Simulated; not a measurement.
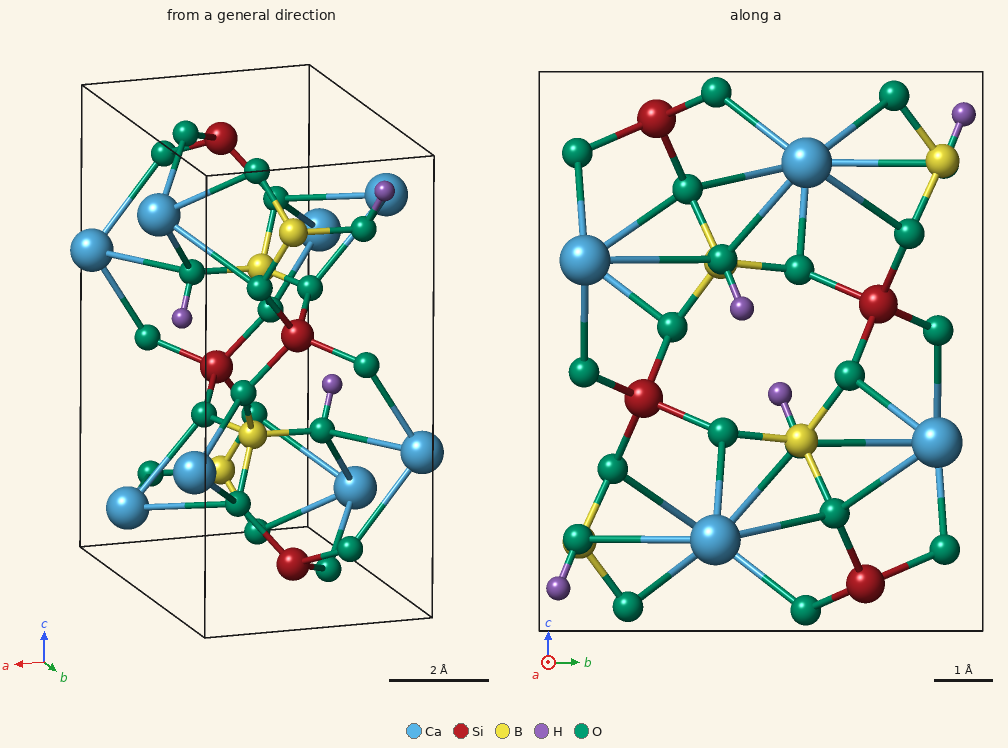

View from a general direction and along the a axis, drawn as a ball-and-stick model. The conventional unit cell is outlined; an atom on or near a face, edge or corner is repeated at each equivalent position.

The composition is CaSiBHO5.

Question: Which atoms are bonded to Si?

Answer: Four O in a tetrahedral arrangement at about 1.6 to 1.7 Å.

Question: What is H bonded to?

Answer: Each H has one O at about 1.0 Å.

Question: Describe the connectivity.

Answer: With all bonds counted the structure is a three-dimensional framework. Leaving out the bonds to Ca, what remains is SiBHO5 layers parallel to (100).

It goes back to a structure listed in the Materials Project. Earlier steps of the study may have refined or changed the cell and positions. The program was used for an electronic-structure calculation on it.

The run behind this (36 atoms in its input) took 56 s on one thread of Intel Xeon Platinum 8488C (Sapphire Rapids). The host was shared, and the program was a development build.
